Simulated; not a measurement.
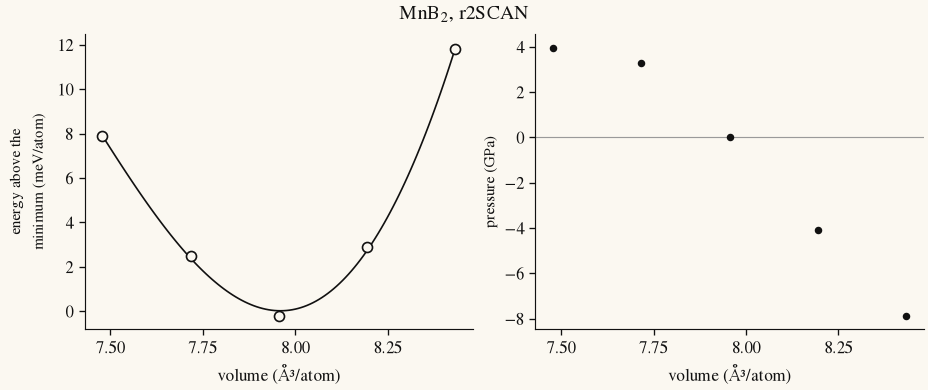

Figure. Energy above the minimum and pressure against volume for MnB₂, space group P6/mmm (No. 191).

A third-order Birch–Murnaghan fit gives V0 = 7.96 Å³/atom, B0 = 115 GPa. The energy above the minimum is 7.9 meV/atom at volume 7.478 Å³/atom and 11.8 meV/atom at 8.433 Å³/atom; the lowest computed point is at volume 7.956 Å³/atom (−0.2 meV/atom). The pressure falls from 3.95 GPa at volume 7.478 Å³/atom to −7.87 GPa at 8.433 Å³/atom, and changes sign near 7.96 Å³/atom. The solid is metallic at every point.

Computed with an electronic-structure code: third-order Birch-Murnaghan fit to density functional energies at scaled volumes of the given relaxed cell, shape and atoms relaxed at each volume (as far as symmetry leaves them free); energies count from the fitted minimum; plane waves with PAW datasets, Γ-centred k mesh. Level: r2SCAN, collinear spin. The state reached is ferromagnetic.

wave cutoff 500 eV; k mesh 18×18×14; occupations Gaussian; smearing width 0.1 eV.

The given structure:
```
CELL_PARAMETERS angstrom
2.98761 0.00000 0.00000
-1.49380 2.58735 0.00000
0.00000 0.00000 3.08758
ATOMIC_POSITIONS crystal
Mn 0.00000 0.00000 0.00000
B 0.33333 0.66667 0.50000
B 0.66667 0.33333 0.50000
```

Keep in mind: pressure derivative unusual; state may not be the lowest.

Wall times with 3 atoms in the input, where recorded: r2SCAN fixed-volume relaxation (4 runs), 2.5 to 3.3 min each; r2SCAN cell relaxation, 3.7 min. They ran on one thread of Arm Neoverse V1. Launch command: `dft run input.yaml --threads 1 --pin off --max-ram 2560MiB --backend cpu --events-out ev --progress --plain --runs-dir out`. This isn't a like-for-like benchmark. The hosts were shared, and the program was a development build.
